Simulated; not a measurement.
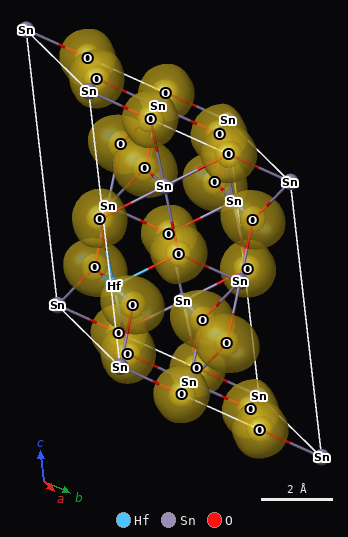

*HfSn$_{7}$O$_{16}$ (cell with a defect). Isosurface of the ELF at 0.7 (yellow), seen slightly off an axis. Only the valence region is drawn (cores and ρ < 0.01 e/Å³ removed). Sticks mark near contacts.*

Level of theory: DFT PBEsol, scalar-relativistic, plane waves, PAW.

What do the ELF domains correspond to?

The ELF exceeds this value in 16 regions wrapped around O (the valence shell of each), counted in one cell of 24 atoms. Regions shared between cells count once. Along the contacts the grid gives the following. Sn–O (2.06 Å): the ELF peaks at about 0.80 in the valence shell of O, 0.6 Å from its nucleus, and is about 0.25 at the midpoint; no localised pair shows between them. Hf–O (2.07 Å): the ELF peaks at about 0.85 in the valence shell of O, 0.6 Å from its nucleus, and drops to about 0.15 between the two atoms; no shared electron pair shows on this line.

Does the calculation give a band gap?

It is gapped, with a Kohn–Sham gap of 1.4 eV on the k-point mesh (the band edges may lie off the mesh, which would make the gap smaller).

Timing: the PBEsol relaxation behind this (24 atoms in its input) took 11 s on 8 threads of Arm Neoverse V2, with a peak memory of 1.7 GiB. Command: `dft run input.yaml --threads 8 --pin off --max-ram 16384MiB --backend cpu --events-out ev --progress --plain --runs-dir out`. The host was shared with other jobs. The program was a development build.
